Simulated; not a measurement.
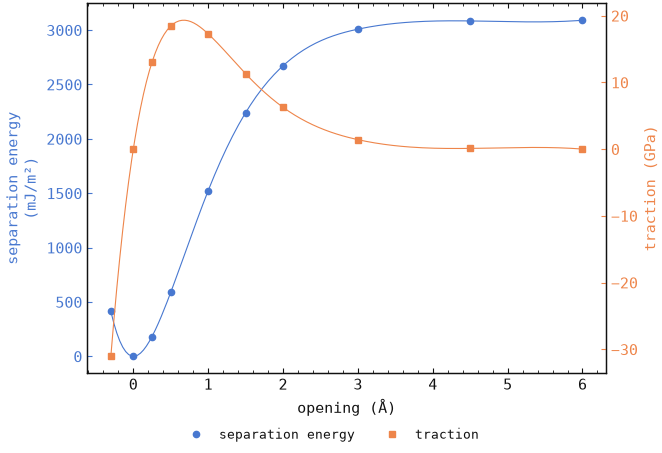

The figure shows the separation energy and traction against opening for Cu, space group I4/mmm (No. 139).

Structure:
```xyz
8
Lattice="0.0000 0.0000 -2.7591 -2.9511 0.0000 0.0000 0.0000 11.8042 0.0000" Properties=species:S:1:pos:R:3 pbc="T T T"
Cu   -1.4755    0.7378   -1.3796
Cu    0.0000   11.0665    0.0000
Cu   -1.4755    3.6888   -1.3796
Cu    0.0000    2.2133    0.0000
Cu   -1.4755    6.6399   -1.3796
Cu    0.0000    5.1644    0.0000
Cu   -1.4755    9.5909   -1.3796
Cu    0.0000    8.1154    0.0000
```

Calculation: rigid opening of a crystal across a plane by lengthening cell vector c along the normal, one cut a cell, unrelaxed, by plane-wave density functional theory with PAW datasets, free energies less that of the undisturbed cell; scalar-relativistic. Level: PBE, no spin polarisation.

```json
{"setting": "wave cutoff", "value": "420 eV"}
{"setting": "k mesh", "value": "21×20×5"}
{"setting": "occupations", "value": "Gaussian"}
{"setting": "smearing width", "value": "0.15 eV"}
{"setting": "k shift", "value": "(0, 0, 0) (mesh steps)"}
{"setting": "start", "value": "relaxed"}
{"setting": "height of the cut", "value": "0 (fraction of cell vector c)"}
```

What work of separation does the curve reach?

Answer. The energy levels off at about 3090 mJ/m², the work of separating the two rigid halves, or 1550 mJ/m² for each new face on average.

Is the given structure stable along this path?

Answer. Yes: the energy rises on both sides of the starting structure, which is therefore a minimum along this path.

How does the traction vary with opening?

Answer. It goes from −31.06 GPa at opening −0.30 Å to 0.01 GPa at 6.00 Å, not monotonically, with a high of 18.45 GPa at 0.50 Å.

Cost: 10 of the runs behind this (PBE single point; inputs of 8 atoms) needed 19 to 49 s of wall time each (median 28 s), on 2 threads of AMD EPYC 9R45 (Zen 5). Launch command: `dft run input.yaml --threads 2 --pin off --max-ram 5120MiB --backend cpu --events-out ev --progress --plain --runs-dir out`. The hosts were shared, and the program was a development build.
